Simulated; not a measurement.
A series of calculations on SiNi3

### Relaxation

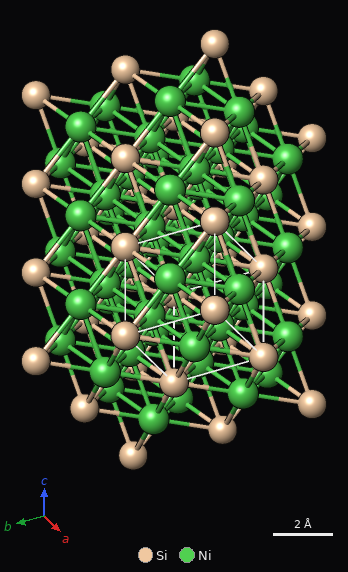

Starting structure of crystalline SiNi3 (set up in P4/mmm). A ball-and-stick model of the cell of the calculation, repeated 2 × 2 × 3 with one cell outlined, seen from a free direction.

Case: biaxial strain in the a-b plane of -1.5 %; c and atoms relaxed.

Level of theory: DFT PBE, scalar-relativistic, plane waves, PAW.

The input:
```yaml
crystal:
  lattice:
    - [3.4536657535, 0.0, 0.0]
    - [0.0, 3.4536657535, 0.0]
    - [0.0, 0.0, 3.537815985]
  atoms:
    - { symbol: Si, position: [0.0, 0.0, 0.0] }
    - { symbol: Ni, position: [0.0, 0.5, 0.5] }
    - { symbol: Ni, position: [0.5, 0.0, 0.5] }
    - { symbol: Ni, position: [0.5, 0.5, 0.0] }
basis:
  ecutwfc: 420
kpoints:
  mp_grid: { grid: [14, 14, 14] }
hamiltonian:
  xc: pbe
scf:
  occupations: { method: gaussian, width: 0.1 }
output:
  forces: true
  stress: true
  eigenvalues: true
relax:
  adjacent_minimum: "off"
  f_tol: 0.008
  max_steps: 40
  cell: { stress_tol: 0.015, fix: [a, b, gamma] }
```

Launched with:
```bash
dft run input.yaml --threads 1 --pin off --max-ram 2560MiB --backend cpu --events-out ev --progress --plain --runs-dir out
```

**What does the optimiser find from here?**

No atom moves by more than 0.005 Å relative to the cell. The volume changes by +0.6 %, with a = b unchanged at 3.454 Å, c 3.538 → 3.559 Å (+0.6 %). Among the contacts that change: Si1–Ni2 2.472 → 2.480 Å, Ni2–Ni4 2.472 → 2.480 Å. The space group stays P4/mmm (No. 123). The energy falls by 0.4 meV per atom in 3 accepted moves (4 points after the start). All forces vanish by symmetry, so only the cell relaxes. Pressure: 4.84 GPa at the start and 3.47 GPa at the end. At 1 point the geometry stayed and the basis and grid were re-selected for the new cell (energy shift of less than 0.05 meV per atom at most each time). The run took 91 s on 1 thread of Arm Neoverse V2, with other jobs on the host, peak memory 0.57 GiB.

### Relaxation

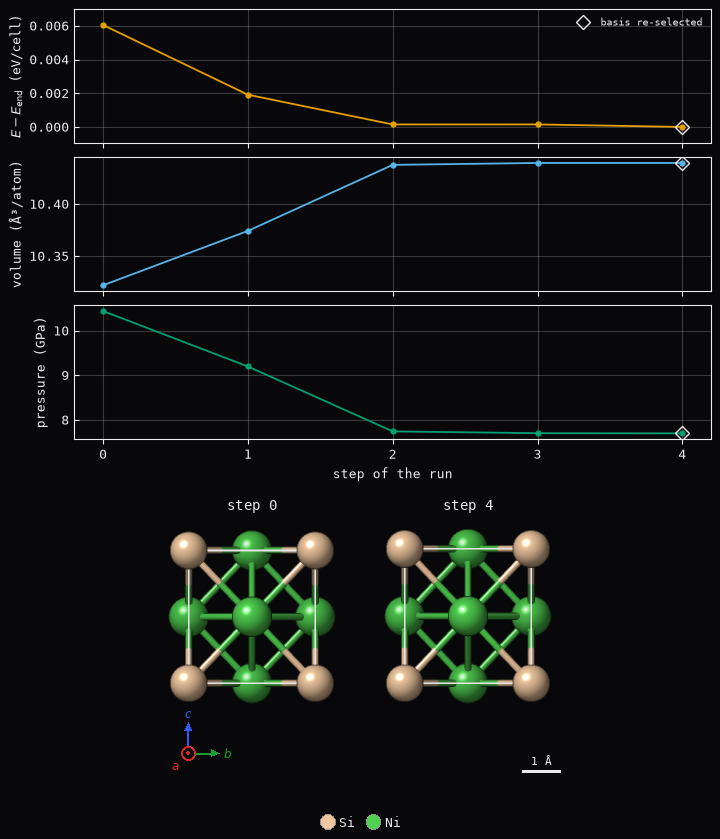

First and last geometry of a relaxation of a crystal of SiNi3 (set up in P4/mmm), with the history of the run. Style: ball-and-stick. Shown: the cell of the calculation, along the a axis.

Case: biaxial strain in the a-b plane of -3.0 %; c and atoms relaxed.

These are results of DFT PBE, scalar-relativistic, plane waves, PAW, not measurements. Set-up: plane-wave cutoff 420 eV; k-point mesh 14 × 14 × 14; occupations gaussian; smearing width 0.1 eV; no spin polarisation; cell relaxed at fixed a, b, gamma; force threshold 0.008 eV/Å; at most 40 steps.

Question: Did the run converge, and what did it change?

Answer: It converged. No atom moves by more than 0.005 Å relative to the cell. The drawn cell changes as follows: a = b unchanged at 3.401 Å, c 3.569 → 3.610 Å (+1.1 %); the volume changes by +1.1 %. Some distances before and after: Ni–Si 2.465 → 2.480 Å, Ni–Ni 2.465 → 2.480 Å. The space group stays P4/mmm (No. 123). Over 3 accepted moves (4 points after the start) the energy falls by 6.0 meV per cell of the calculation. All forces vanish by symmetry, so only the cell relaxes. Pressure: 10.44 GPa at the start and 7.70 GPa at the end. At 1 point the geometry stayed and the basis and grid were re-selected for the new cell (energy shift of 0.1 meV per cell of the calculation at most each time). The run took 92 s on 1 thread of Arm Neoverse V2 (shared host), peak memory 0.57 GiB.

### Series

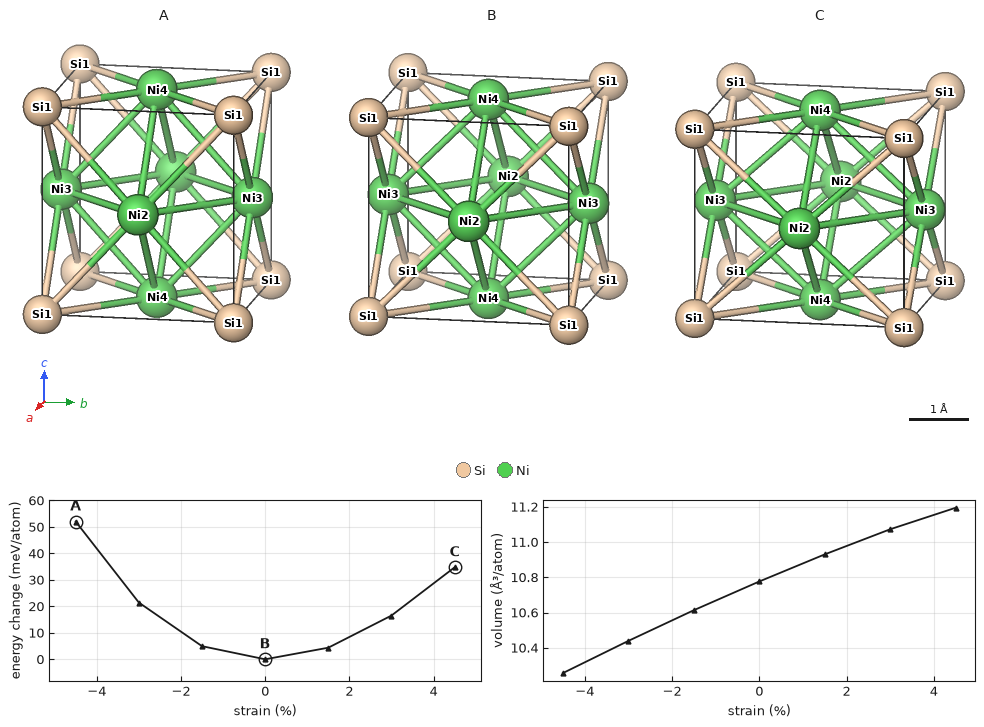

Members of a series of calculations on a crystal of SiNi3 (set up in Pm-3m), marked on the first curve. Style: ball-and-stick. Shown: the cell of the calculation, slightly off an axis.

Method: DFT PBE, scalar-relativistic, plane waves, PAW. Settings: plane-wave cutoff 420 eV; k-point mesh 14 × 14 × 14; occupations gaussian; smearing width 0.1 eV; no spin polarisation.

Which kind of strain is it, and how does the structure respond?

Answer. Biaxial strain in the a–b plane, c and atoms relaxed. A (strain −4.5 %): energy change 52.0 meV/atom, volume 10.26 Å³ per atom. B (strain 0.0 %): energy change 0.0 meV/atom, volume 10.78 Å³ per atom. C (strain 4.5 %): energy change 34.7 meV/atom, volume 11.19 Å³ per atom. The rest compares A with C. The volume changes by +9.1 %, with a = b 3.348 → 3.664 Å (+9.4 %), c 3.659 → 3.335 Å (−8.8 %). Near-neighbour distances before and after: Ni–Si 2.368 → 2.591 Å, Ni–Ni 2.368 → 2.591 Å.
